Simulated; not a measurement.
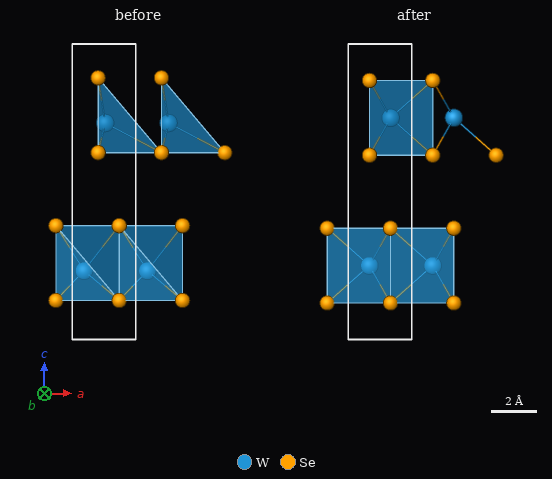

The structure of crystalline WSe$_{2}$ (set up in P1) before (left) and after (right) a relaxation, at one scale.

The picture is a polyhedral view of the cell of the calculation, repeated 2 × 1 × 1 with one cell outlined, seen along the b axis.

Case: all Se atoms moved 0.8 Å in one direction; relaxed back.

All numbers below come from DFT PBEsol, scalar-relativistic, plane waves, PAW. (plane-wave cutoff 420 eV; k-point mesh 12 × 12 × 2; occupations gaussian; smearing width 0.05 eV; no spin polarisation; cell and atoms relaxed; force threshold 0.01 eV/Å; at most 80 steps)

> Summarise the run.

Over 8 accepted moves (9 points after the start) the energy falls by 13.763 eV per cell of the calculation. Largest force component: 19 eV/Å at the start, 0.0016 eV/Å at the end. Pressure: 41.08 GPa at the start and 0.00 GPa at the end. The SCF was repeated once at an unchanged geometry on a basis and grid sized afresh for the cell, which shifted the energy by less than 0.05 meV per cell of the calculation at most. The largest moves, 0.53 Å, are those of W atoms. Largest moves by element: W 0.53 Å, Se 0.27 Å. The cell stays as it was. Near-neighbour distances that change, for instance: Se–W 3.246 → 2.524 Å, Se–W 1.865 → 2.524 Å, Se–W 2.868 → 2.524 Å, Se–W 2.407 → 2.524 Å. New near contacts form, among them: Se–W (3.24 → 2.52 Å), Se–W (3.25 → 2.52 Å). Among the angles between lasting bonds that change: Se–W–Se 163.9° → 136.1°, Se–W–Se 109.8° → 136.0°, Se–W–Se 102.0° → 83.1°. Within 0.06 Å the space group is Cc at the start and P6_3/mmc at the end; at a tighter tolerance it can be lower.

Limits of the set-up: without a dispersion correction the spacing of layers or molecules that only dispersion holds together is unreliable.

Run time: the PBEsol cell relaxation behind this (6 atoms in its input) took 7.8 min on 2 threads of Arm Neoverse V2, with a peak memory of 0.93 GiB. Command: `dft run input.yaml --threads 2 --pin off --max-ram 5120MiB --backend cpu --events-out ev --progress --plain --runs-dir out`. The host was shared, and the program was a development build.
